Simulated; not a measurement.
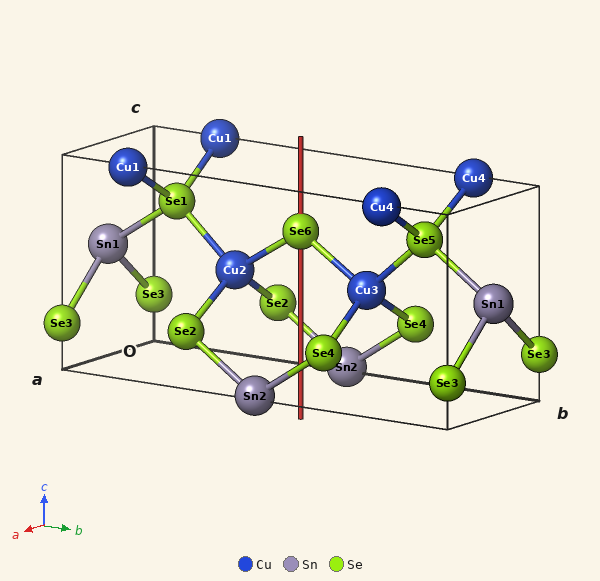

Crystal: Cu2SnSe3, the geometry relaxed with the program, DFT PBE, scalar-relativistic, plane waves, PAW. The coloured rod is the axis of a symmetry operation of the crystal. The drawing is computed from the coordinates (standard cell, symmetry found to 0.002 Å).

a = 4.133 Å, b = 12.235 Å, c = 5.714 Å, α = 90.00°, β = 90.00°, γ = 90.00°.

```csv
atom,x,y,z
Cu1,0.0000,0.1709,0.9898
Cu2,0.5000,0.3291,0.4898
Sn1,0.5000,0.0000,0.5188
Se1,0.5000,0.1785,0.7674
Se2,0.0000,0.3215,0.2674
Se3,0.0000,0.0000,0.2167
Cu3,0.5000,0.6709,0.4898
Cu4,0.0000,0.8291,0.9898
Sn2,0.0000,0.5000,0.0188
Se4,0.0000,0.6785,0.2674
Se5,0.5000,0.8215,0.7674
Se6,0.5000,0.5000,0.7167
```

Take the operation x, y, z → −x+1, −y+1, z.

What kind of operation is it, and where does it lie?

It is a 2-fold rotation, about the line along [0 0 1] through (1/2, 1/2, 1/2).

Onto which atom does it carry each atom (up to whole multiples of a, b and c)?

Cu1 → Cu4, Cu2 → Cu3, Sn1 → Sn1, Se1 → Se5, Se2 → Se4, Se3 → Se3, Cu3 → Cu2, Cu4 → Cu1, Sn2 → Sn2, Se4 → Se2, Se5 → Se1, Se6 → Se6.

Timing: the PBE cell relaxation behind this (6 atoms in its input) took 16 min of wall time on one thread of Intel Xeon Platinum 8259CL (Skylake/Cascade Lake). Launch command: `dft run input.yaml --threads 1 --pin off --max-ram 2560MiB --backend cpu --events-out ev --progress --plain --runs-dir out`. The host was shared, and the program was a development build.
